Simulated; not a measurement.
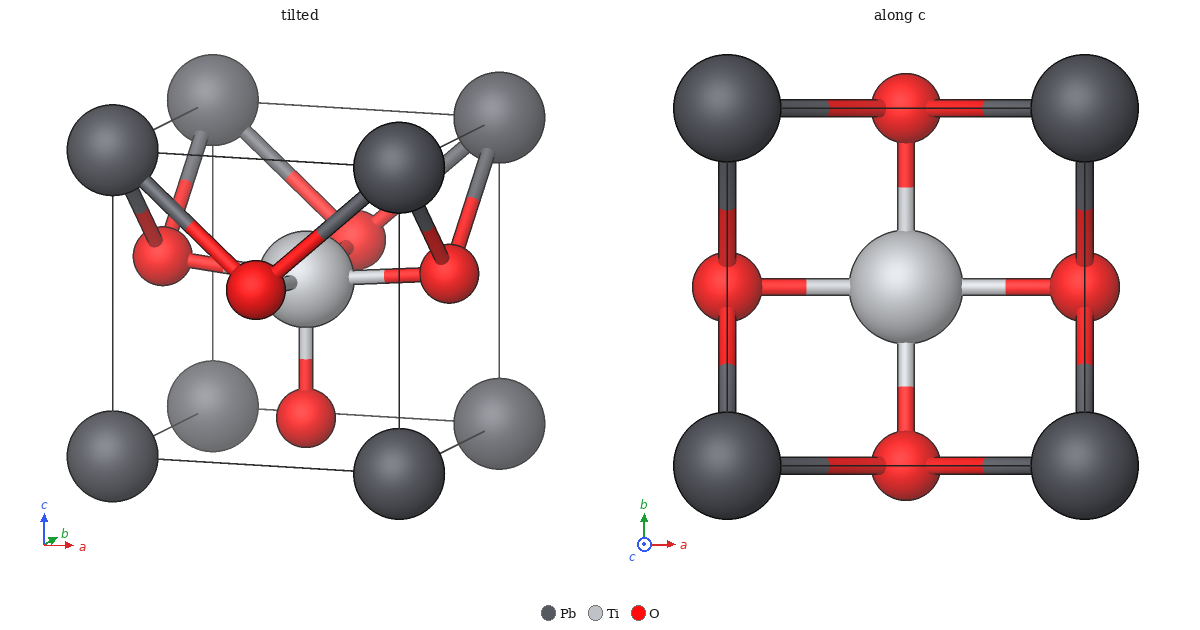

A ball-and-stick picture of a crystal structure, seen slightly off an axis and along the c axis. The conventional unit cell is outlined; an atom on or near a face, edge or corner is repeated at each equivalent position.

The cell is given by a = 3.948 Å, b = 3.948 Å, c = 4.045 Å, α = 90.00°, β = 90.00°, γ = 90.00°.

> Which compound is drawn?

TiPbO3. The cell holds 1 Ti, 1 Pb, 3 O, counting shared atoms by their share.

> What is the Hermann-Mauguin symbol of the space group?

P4mm (No. 99), with Pb on 1a, Ti on 1b, O on 1b and O on 2c.

Where the cell comes from: a measured structure from the Crystallography Open Database, scaled to 100.3 % of the listed volume. No relaxation was applied. It went into a calculation with the program.

Timing: the run behind this (10 atoms in its input) took 3.3 min of wall time on one thread (processor not recorded). The program was a development build.
